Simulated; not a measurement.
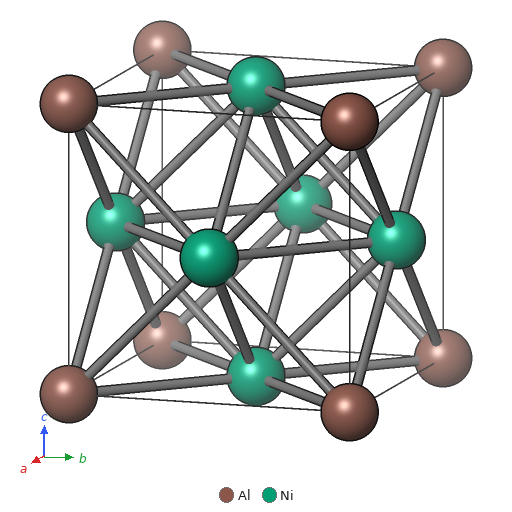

System: AlNi₃, space group Pm-3m (No. 221). The picture shows the conventional cell.

Structure:
```
CELL_PARAMETERS angstrom
3.56668 0.00000 0.00000
0.00000 3.56668 0.00000
0.00000 0.00000 3.56668
ATOMIC_POSITIONS crystal
Al 0.00000 0.00000 0.00000
Ni 0.00000 0.50000 0.50000
Ni 0.50000 0.00000 0.50000
Ni 0.50000 0.50000 0.00000
```

Input of one of the runs behind the figure:
```
crystal:
  lattice:
    - [3.6019948319, 0.0, 0.0]
    - [0.0, 3.6019948319, 0.0]
    - [0.0, 0.0, 3.6019948319]
  atoms:
    - { symbol: Al, position: [0.0, 0.0, 0.0] }
    - { symbol: Ni, position: [0.0, 0.5, 0.5], spin: 0.3 }
    - { symbol: Ni, position: [0.5, 0.0, 0.5], spin: 0.3 }
    - { symbol: Ni, position: [0.5, 0.5, 0.0], spin: 0.3 }
basis:
  ecutwfc: 420
kpoints:
  mp_grid: { grid: [12, 12, 12] }
hamiltonian:
  xc: pbe
scf:
  occupations: { method: gaussian, width: 0.1 }
output:
  forces: true
  stress: true
  eigenvalues: true
  populations: true
magnetization:
  spin_polarized: true
```

Launched with:
```bash
dft run input.yaml --threads 1 --pin off --max-ram 2560MiB --backend cpu --events-out ev --progress --plain --runs-dir out
```

Calculation: third-order Birch-Murnaghan fit to density functional energies at scaled volumes of the given relaxed cell, shape and atoms relaxed at each volume (as far as symmetry leaves them free); energies count from the fitted minimum; plane waves with PAW datasets, Γ-centred k mesh. Level: PBE, collinear spin.

wave cutoff 420 eV; k mesh 12×12×12; occupations Gaussian; smearing width 0.1 eV.

What does the calculation give for the energy above the minimum, pressure and largest moment against volume? The volume takes the values 10.663, 11.003, 11.343, 11.683, 12.024 Å³/atom.

A third-order Birch–Murnaghan fit gives V0 = 11.34 Å³/atom, B0 = 182 GPa and B′ = 4.6. The energy above the minimum is 26.0 meV/atom at volume 10.663 Å³/atom and 20.9 meV/atom at 12.024 Å³/atom; the lowest computed point is at volume 11.343 Å³/atom (0.0 meV/atom), and no other minimum shows. The pressure falls from 12.98 GPa at volume 10.663 Å³/atom to −9.27 GPa at 12.024 Å³/atom, and changes sign near 11.34 Å³/atom. The largest moment rises from 0.26 μB at volume 10.663 Å³/atom to 0.29 μB at 12.024 Å³/atom.

```tsv
volume (Å³/atom)	energy above the minimum (meV/atom)	pressure (GPa)	largest moment (μB)
10.663	26.0	12.98	0.26
11.003	6.1	5.95	0.27
11.343	0.0	0.00	0.28
11.683	5.5	-5.02	0.28
12.024	20.9	-9.27	0.29
```

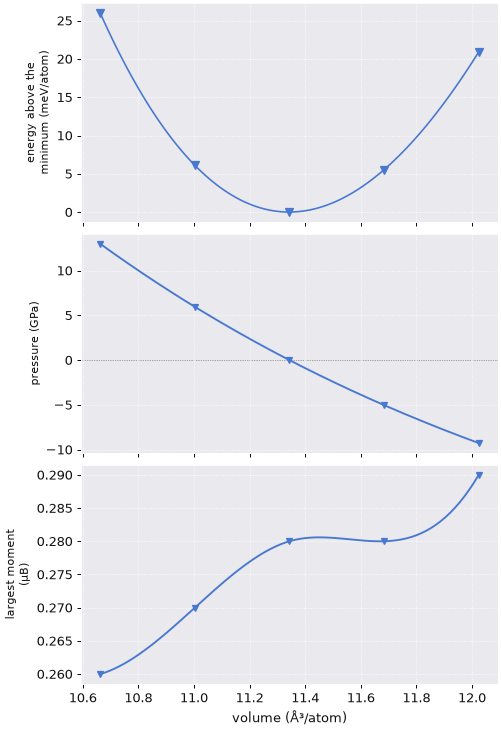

Wall-clock times with 4 atoms in the input, where recorded: PBE single point (4 runs), 24 to 35 s each; PBE cell relaxation, 1.7 min. They ran on one thread of Arm Neoverse V1. Each time covers all that its run computed. The hosts were shared with other jobs. The program was a development build.
